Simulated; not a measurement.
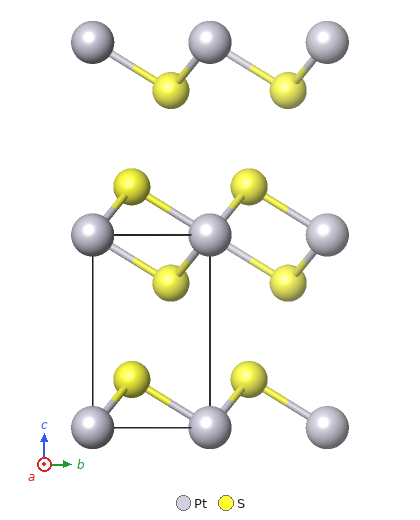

The picture looks along a close-packed row of the hexagonal mesh; c points upwards. Every atom sits on one of the three columns of the mesh; call them A, B, C in the order in which they first turn up. The sequence starts with the first layer at or above the cell's origin.

PtS₂. Coordinates: a calculation's input that goes back to an entry of the Crystallography Open Database (an earlier step may have relaxed or displaced it).

Q: List the layers of one repeat.

A: Pt(A) – S(B) – S(C) (three layers in 5.04 Å).

Q: How are the S layers alone stacked?

A: S layers alone: BC, the hexagonal close-packed type.

Q: Which positions between or in the S layers do the other atoms fill?

A: Pt: one octahedral site (per hexagonal cell). One of the two gaps between S layers is empty, 2.52 Å wide.

Q: What short polytype symbol fits?

A: Polytype symbol 1T, the symbol of a layered MX2 polytype (number of slabs in the repeat and lattice).

Heights of the layers:

| layer | atoms (column) | height (Å) | to next (Å) |
| --- | --- | --- | --- |
| 1 | Pt(A) | 0.00 | 1.26 |
| 2 | S(B) | 1.26 | 2.52 |
| 3 | S(C) | 3.78 | 1.26 |

Run time: the PBE+D3(BJ) single point behind this (18 atoms in its input) took 6.4 s of wall time on 4 threads (processor not recorded). Command: `dft run input.yaml --threads 4 --pin off --max-ram 5120MiB --backend cpu --events-out ev --progress --plain --runs-dir out`. The program was a development build.
